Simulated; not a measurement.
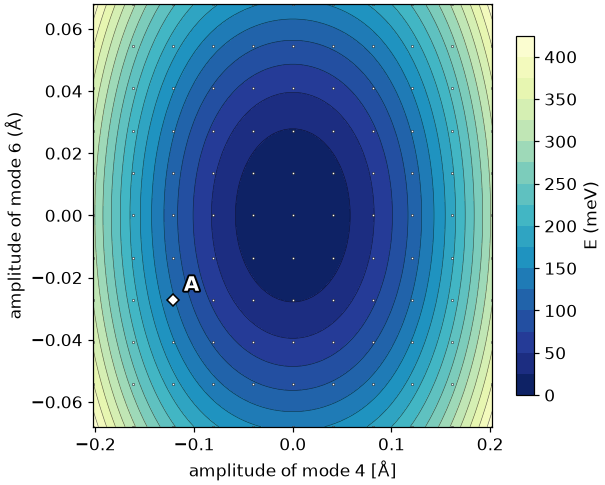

W (Fm-3m, No. 225; 2 atoms in the cell). 
- The energy is mapped over two normal modes frozen in (zone-centre modes of the 2-atom cell of this scan, which folds in the wave vector (0, 1/2, 1/2) of the primitive cell).
- The first coordinate is: amplitude of mode 4 (104 cm⁻¹), largest displacement; the second: amplitude of mode 6 (220 cm⁻¹), largest displacement.
- Nothing is relaxed (the cell and all other modes fixed).
- Grid: 11 × 11 points; 36 points were computed and 85 follow by symmetry.
- Points are written as (first, second).
- Energies are in meV per cell, from the lowest grid point.
- Computed with DFT LDA, scalar-relativistic, plane waves, PAW. Settings: cutoff 420 eV, k-mesh 16×16×12 in the order of the run's cell vectors, gaussian smearing 0.15 eV, no spin polarisation.

Drawn: filled contours, dots at the grid points, the point A. Between grid points the surface is interpolated.

Q: Which way does the force act at A, and how strong is it?

A: A, at (−0.121 Å, −0.027 Å), is not a stationary point. The computed force is 1700 meV for each Å towards larger values of the first coordinate and 1500 meV for each Å towards larger values of the second coordinate.

Run time: the run behind this (2 atoms in its input) took 2.8 min of wall time on 2 threads of Intel Xeon 6975P-C (Granite Rapids). Launch command: `dft run input.yaml --threads 2 --pin off --max-ram 4096MiB --backend cpu --events-out ev --progress --plain --runs-dir out`. The host was shared, and the program was a development build.
